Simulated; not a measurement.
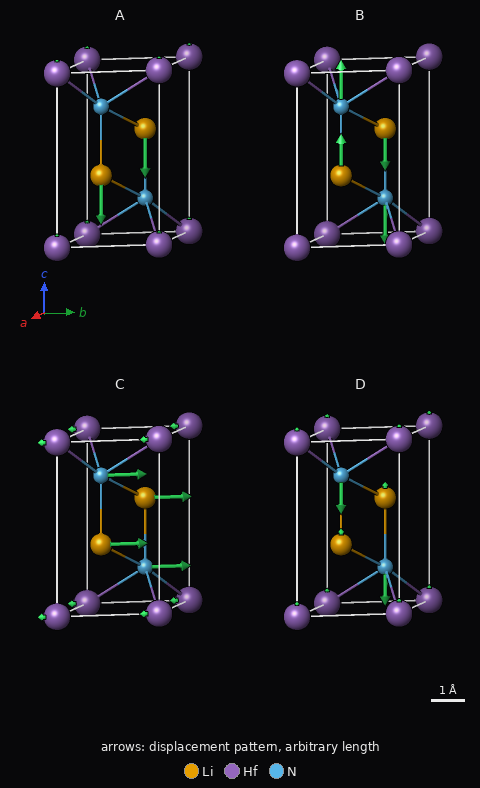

Four optical modes of crystalline Li2HfN2 at the zone centre, in no order (one member of each degenerate set). Displacements are drawn as green arrows; their common scale and sign are arbitrary. A ball-and-stick model of the cell of the calculation, seen slightly off an axis.

Level of theory: DFT PBE, scalar-relativistic, plane waves, PAW. Settings: plane-wave cutoff 420 eV; k-point mesh 9 × 9 × 6; occupations fixed; no spin polarisation.

Frequencies are those without the non-analytic (LO–TO) term.

> Rank the modes by frequency, softest first.

C (182 cm⁻¹), D (404 cm⁻¹), A (482 cm⁻¹), B (630 cm⁻¹). C, E_u: The N and Li sublattices move against the Hf sublattice, along b; the kinetic energy is shared as N 55 %, Li 26 %, Hf 19 %. D, A₂u: The N sublattice moves against the Li and Hf sublattices, along c; it stretches the Li–N bonds (2.17 Å); the kinetic energy is shared as N 87 %, Hf 11 %, Li 2 %. A, A₂u: The N atoms hardly move; the Li sublattice moves against the Hf sublattice, along c; it stretches the Li–N bonds (2.17 Å); the kinetic energy is shared as Li 92 %, Hf 8 %. B, A₁g: The Hf atoms stay at rest; all motion is along c; atoms of one kind move against one another, with no net shift of any sublattice; the kinetic energy is shared as N 75 %, Li 25 %.

Time and hardware: the PBE phonon run behind this needed 3.8 min on one thread (processor not recorded). The program was a development build.
